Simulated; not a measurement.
# Al18CuP18 (cell charge +1, with a compensating background) (cell with a defect): what the fields show

Input file:

```
crystal:
  lattice:
    - [5.8314336284, -3.366779775, 6.3808424444]
    - [-1.0e-10, 6.7335595502, 6.3808424444]
    - [-5.8314336283, -3.3667797751, 6.3808424444]
  atoms:
    - { symbol: Al, position: [0.2215936942, 0.2224228301, 0.5554513424] }
    - { symbol: Al, position: [0.8887493023, 0.5575841861, 0.5577109802] }
    - { symbol: Al, position: [0.5544963942, 0.2224257254, 0.2225539301] }
    - { symbol: Al, position: [0.8867892781, 0.2245408248, 0.8877339637] }
    - { symbol: Al, position: [0.2215926332, 0.5553274395, 0.2225534742] }
    - { symbol: Al, position: [0.5567538307, 0.8895782339, 0.5577125761] }
    - { symbol: Al, position: [0.8867733421, 0.8876165011, 0.224667587] }
    - { symbol: Al, position: [0.5567541159, 0.5575813733, 0.889704999] }
    - { symbol: Al, position: [0.223706877, 0.8876082112, 0.8877419537] }
    - { symbol: Al, position: [0.6117637743, 0.2793816909, 0.6127022572] }
    - { symbol: Al, position: [0.2785511921, 0.6125794721, 0.6127242556] }
    - { symbol: Al, position: [0.9360268069, 0.2863474459, 0.2864858787] }
    - { symbol: Al, position: [0.2855218382, 0.2863593847, 0.9369768136] }
    - { symbol: Al, position: [0.6117441582, 0.6125927506, 0.2795120794] }
    - { symbol: Al, position: [0.9442527375, 0.9450699492, 0.6198266278] }
    - { symbol: Al, position: [0.2855240601, 0.9368544726, 0.2864835145] }
    - { symbol: Al, position: [0.9442345233, 0.6197022783, 0.9452190159] }
    - { symbol: Al, position: [0.6188597586, 0.9450862916, 0.9452079197] }
    - { symbol: P, position: [0.3480534521, 0.3488657161, 0.6764981502] }
    - { symbol: P, position: [0.0148964074, 0.6817012198, 0.6818478401] }
    - { symbol: P, position: [0.6755485256, 0.3488830968, 0.3489892175] }
    - { symbol: P, position: [0.0116925068, 0.3522626519, 0.012638166] }
    - { symbol: P, position: [0.3480316574, 0.6763763953, 0.3490102256] }
    - { symbol: P, position: [0.6808816043, 0.0157287032, 0.6818348484] }
    - { symbol: P, position: [0.0116823081, 0.0125150311, 0.3523902819] }
    - { symbol: P, position: [0.6808670305, 0.6817154196, 0.0158622474] }
    - { symbol: P, position: [0.3514228272, 0.0125150894, 0.0126414526] }
    - { symbol: P, position: [0.7356206221, 0.4052102206, 0.736573667] }
    - { symbol: P, position: [0.404380851, 0.7364487646, 0.7365793828] }
    - { symbol: P, position: [0.0690354473, 0.4050731763, 0.405197712] }
    - { symbol: P, position: [0.4042393087, 0.4050719317, 0.0699963597] }
    - { symbol: P, position: [0.7356155082, 0.7364498384, 0.4053384172] }
    - { symbol: P, position: [0.070582696, 0.0714042857, 0.7385454736] }
    - { symbol: P, position: [0.4042439336, 0.0698655811, 0.4051979695] }
    - { symbol: P, position: [0.0705732813, 0.7384216816, 0.0715431199] }
    - { symbol: P, position: [0.7375899236, 0.0714160615, 0.071531578] }
    - { symbol: Cu, position: [0.1191203536, 0.1199386816, 0.1200752073], spin: 2.0 }
  host:
    lattice:
      - [3.8876224189, 0.0, 0.0]
      - [-1.9438112095, 3.3667797751, 0.0]
      - [0.0, 0.0, 6.3808424444]
    atoms:
      - { symbol: Al, position: [0.3333333333, 0.6666666667, 4.68392e-05] }
      - { symbol: Al, position: [0.6666666667, 0.3333333333, 0.5000468392] }
      - { symbol: P, position: [0.3333333333, 0.6666666667, 0.3749531608] }
      - { symbol: P, position: [0.6666666667, 0.3333333333, 0.8749531608] }
total_charge: 1
basis:
  ecutwfc: 420
  xc_grid: 2
kpoints:
  mp_grid: { grid: [2, 2, 2], shift: [0.5, 0.5, 0.5] }
hamiltonian:
  xc: pbe
scf:
  occupations: { method: gaussian, width: 0.01 }
output:
  forces: true
  stress: false
  eigenvalues: true
  populations: true
  charged_corrections:
    defect_position: [0.14285714, 0.14285714, 0.14285714]
    epsilon: [[10.2174, 0.0, 0.0], [0.0, 10.2174, 0.0], [0.0, 0.0, 10.9919]]
  write_density: true
  write_potential: true
  elf: true
  volumetric_format: npy
magnetization:
  spin_polarized: true
relax:
  adjacent_minimum: "off"
  f_tol: 0.025
  max_steps: 45
```

Command:

```sh
dft run input.yaml --threads 4 --pin off --max-ram 10240MiB --backend cpu --events-out ev --progress --plain --runs-dir out
```

The program warned that a starting moment wasn't kept; spin-polarised, but the moments vanished.

Theory: DFT PBE, scalar-relativistic, plane waves, PAW.

The density is the valence pseudo-density of a PAW calculation; it isn't the true density close to the nuclei.

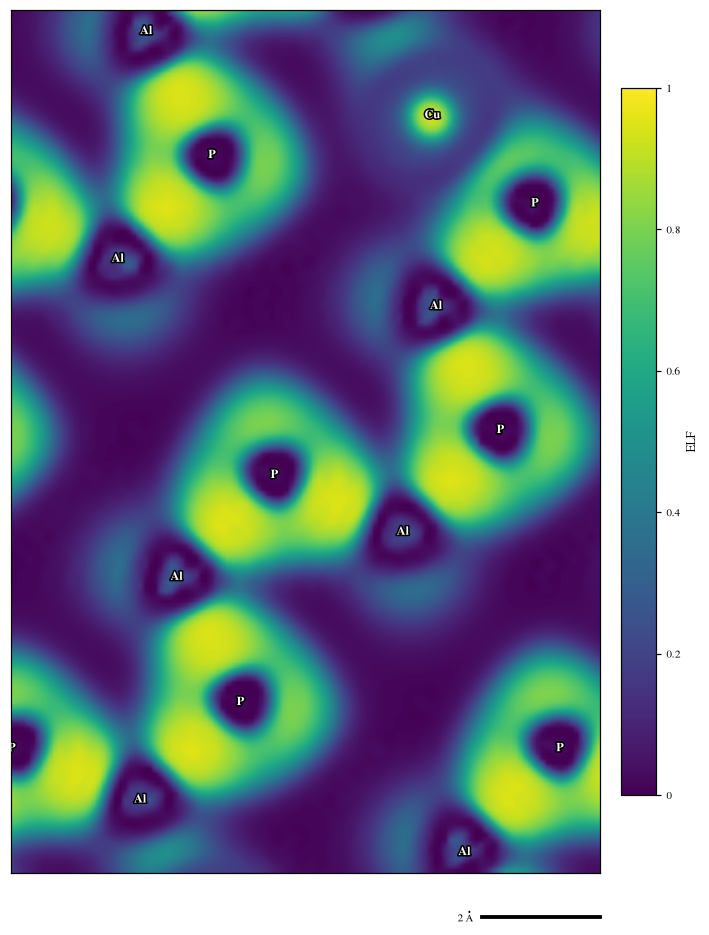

Figure 1. Electron localisation function on the (11̄0) plane of the calculation cell.

> Describe what can be read from this map.

The plane passes through Al, P and Cu nuclei.
Cu–P (2.29 Å): the ELF peaks at about 0.75 in the valence shell of P, 0.8 Å from its nucleus, and is about 0.45 at the midpoint.
Al–P (2.37 Å): the ELF peaks at about 0.95 between the atoms: a shared electron pair.
Al–P (2.39 Å): the ELF peaks at about 0.95 between the atoms: a shared electron pair.
The features right at Cu lie inside the PAW spheres, where the map follows smoothed inner orbitals and isn't to be read closely.

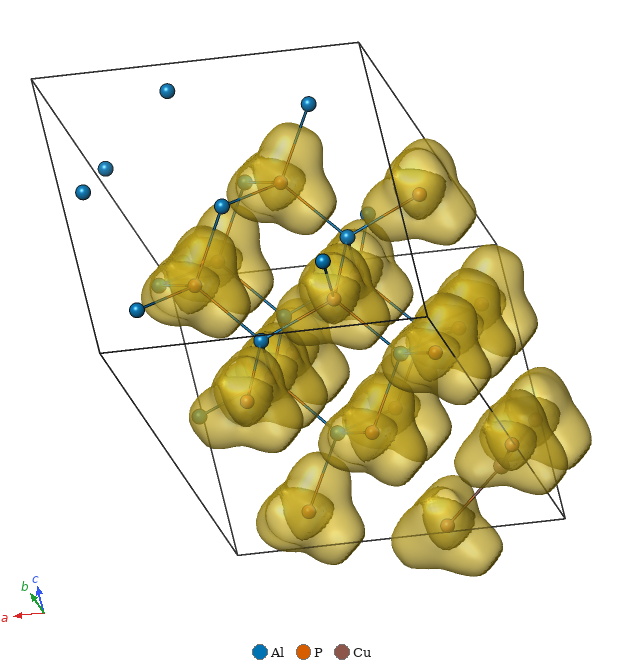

Figure 2. Isosurface of the ELF at 0.7 (yellow), seen at an oblique angle. Core shells and regions of very low density are left out. Sticks mark near contacts.

> Identify the bonds, lone pairs and shells in this picture.

The surface consists of 18 regions on P in which the atom's valence shell and bonds are merged, counted in one cell of 37 atoms. Regions shared between cells count once.


 Al–P (2.34 Å): the ELF peaks at about 0.95 between the atoms: a covalent bond.

> Does the calculation give a band gap?

It is gapped, with a Kohn–Sham gap of 1.7 eV at the computed k-points (the band edges may lie off the mesh, which would make the gap smaller).

Time and hardware: the PBE relaxation behind this (37 atoms in its input) took 85 s (wall time) on 4 threads of Arm Neoverse V2, with a peak memory of 2.1 GiB. The machine was shared, so the time is rough. The program was a development build.
